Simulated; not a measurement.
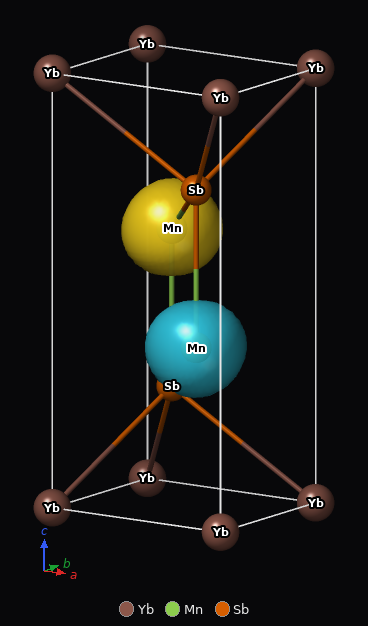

*YbMn2Sb2. Isosurfaces of the spin density (up minus down) at +0.3 (yellow) and −0.3 e/Å³ (cyan), seen slightly off an axis. Sticks mark near contacts.*

Space group P-3m1; started from the YbMn2Sb2 prototype; changed on purpose from its base cell (volume × 1.040); no Hubbard U on the f states and no spin–orbit coupling; spin-polarised.

Method: DFT PBE, scalar-relativistic, plane waves, PAW.

**Describe the spin distribution.**

The spin density sits on Mn: +3.8 μB and −3.8 μB in one cell of 5 atoms: antiferromagnetic in this solution, which needn't be the ground state, with every nearest magnetic neighbour opposed. The cell of the calculation (5 atoms) carries 0.0 μB of net spin moment.

The PBE fixed-volume relaxation behind this (5 atoms in its input) took 1.8 min on 4 threads of Arm Neoverse V1, with a peak memory of 0.79 GiB. The host was shared with other jobs. The program was a development build.
